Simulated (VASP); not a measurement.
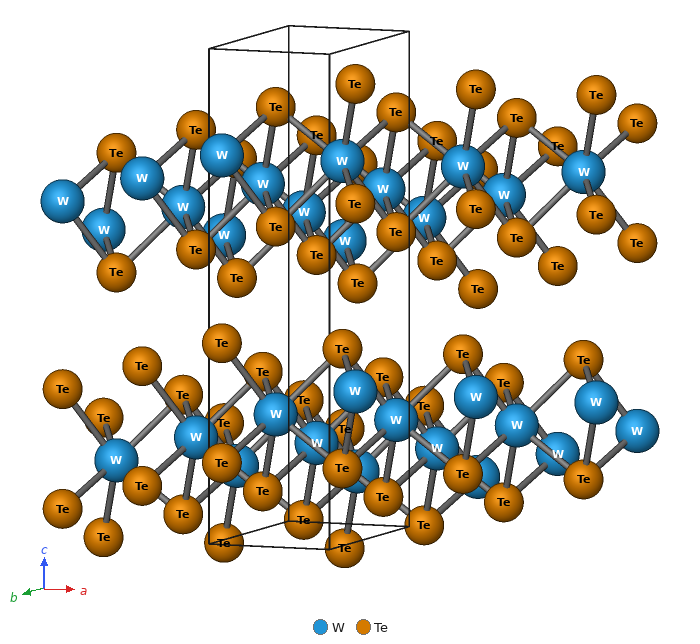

Te2W (space group P6_3/mmc, No. 194): a cell listed in the Materials Project, as set up for an electronic-structure calculation.

Bonds are taken as Te–W below 3.1 Å; no other contact counts. Simplification: prune 0- and 1-connected atoms, fold 2-connected ones into links.

What kind of net remains, and which atoms are its nodes?

Answer. A binodal (3,6)-connected, two-periodic (layers) net: Te is a 3-connected node; W is a 6-connected node, in the ratio 2:1.

Which named net is it?

Answer. It is the net of the trigonal-prismatic layers of 2H-MoS2.

How do the layers lie?

Answer. The layers lie parallel to (001).

Give the first four terms of the coordination sequence (nodes one, two, three … edges away).

Answer. Te: 3, 13, 9, 24; W: 6, 6, 18, 12.

Give the point symbol of each node (shortest cycle at each angle).

Answer. Te: 4³; W: 4³·6¹².

The simplified net, drawn on the atoms' positions. Nodes are coloured by element. One layer is drawn. Edges to nodes outside the piece are drawn as stubs.

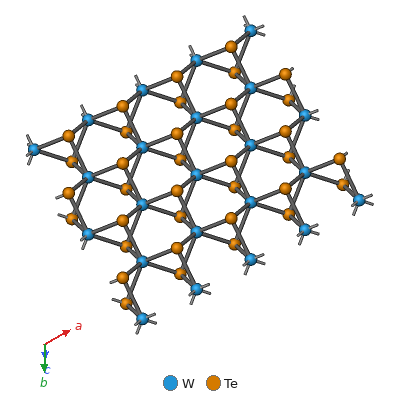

Time and hardware: the PBE single point behind this (6 atoms in its input) needed 2.2 min (wall time) on one MPI rank of Intel Xeon Platinum 8488C (Sapphire Rapids). Command: `mpirun -np 1 vasp_std > vasp.out`. The host was shared with other jobs.
